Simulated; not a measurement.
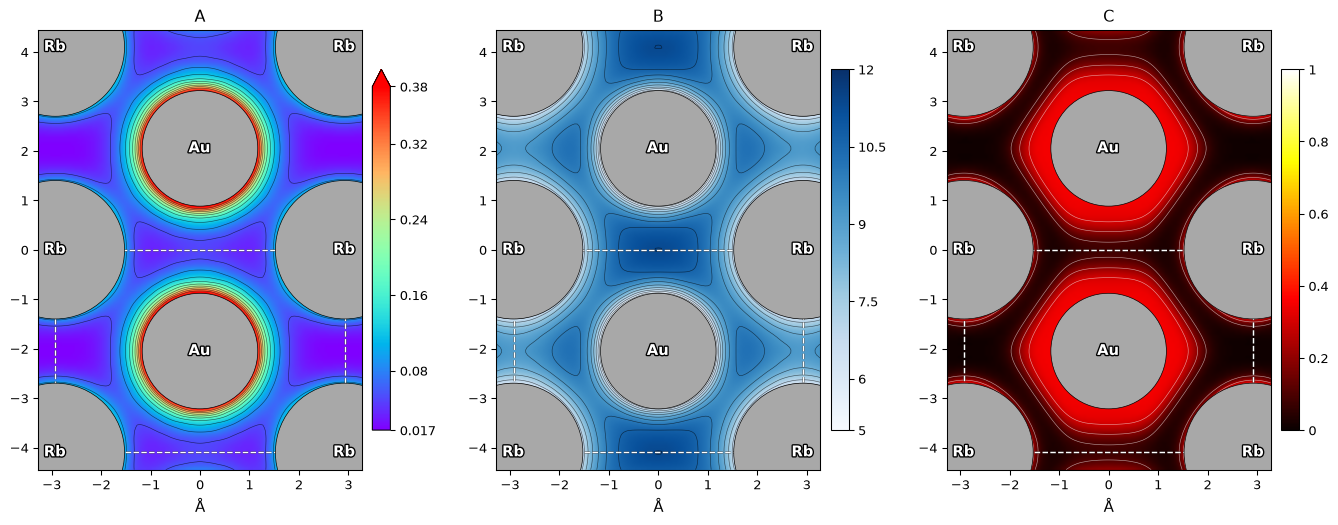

RbAu: 3 fields on the (100) plane of the conventional cell, with unlabelled colour scales. Grey discs cover the atomic cores.

Space group Cmmm; changed on purpose from its base cell (strain +0.0187 x Voigt [0, 0, 0, 0, 0, 1], atoms carried along); computed pressure about −2 GPa in this cell.

Method: DFT LDA, scalar-relativistic, plane waves, PAW.

Question: The panels show electron localisation function, electrostatic potential energy of an electron and valence pseudo-density in some order. Assign them.

Answer: Panel A: valence pseudo-density. Panel B: electrostatic potential energy of an electron (low next to the atoms, rising into the space between them). Panel C: electron localisation function. From the grid: Rb–Au (3.57 Å): ρ is about 0.07 e/Å³ halfway; the ELF is about 0.10 at the midpoint: no localised pair shows between them.

The LDA single point behind this (2 atoms in its input) took 9.4 s of wall time on one thread of Arm Neoverse V1, with a peak memory of 0.38 GiB. The host was shared, so the time is rough. The program was a development build.
